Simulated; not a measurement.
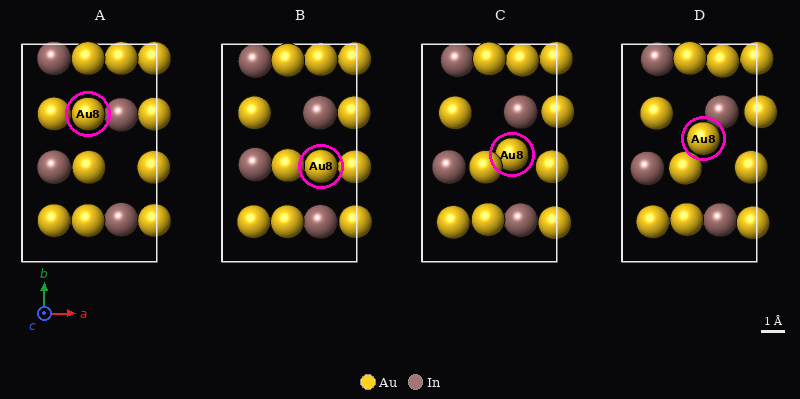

4 geometries from a converged minimum-energy path of a defect cell of composition In$_{4}$Au$_{11}$ with an Au vacancy (15 atoms in the cell), shuffled. The picture is a spheres-only view of the simulation cell (origin moved), seen along the c axis. The moving atom is ringed, with any periodic copies.

The calculation used DFT, PAW plane waves, PBE. Run with plane-wave cutoff 420 eV; k-point mesh 3 × 2 × 3; Fermi-Dirac smearing 0.1 eV; 3 movable images; climbing image; force threshold 0.1 eV/Å; iteration limit 40.

### Which of them lies highest in energy?

D. In order along the path, whose images run from 0 to 4: B (image 0, 0.00 eV), C (image 1, +0.21 eV), D (image 2, +0.44 eV), A (image 4, +0.06 eV). It is a vacancy jump: a nearby atom moves into the empty site and leaves its own site empty. An Au atom travels furthest, 2.86 Å from end to end, roughly along [−1 1 1], on a path that bends up to 0.09 Å away from the straight line. At the highest image its nearest neighbour (In) is 2.73 Å away, against 2.88 Å at the start, and the surrounding atoms stand up to 0.35 Å off the mean of their end positions.

Limits of the set-up: the k-point mesh may be coarse for a cell with partly filled bands; the periodic images lie only 5.2 Å apart, so the values are limited by the cell's size.

Cost: 7.9 min on 4 threads of Arm Neoverse V1 (shared host), peak memory 2.3 GiB.
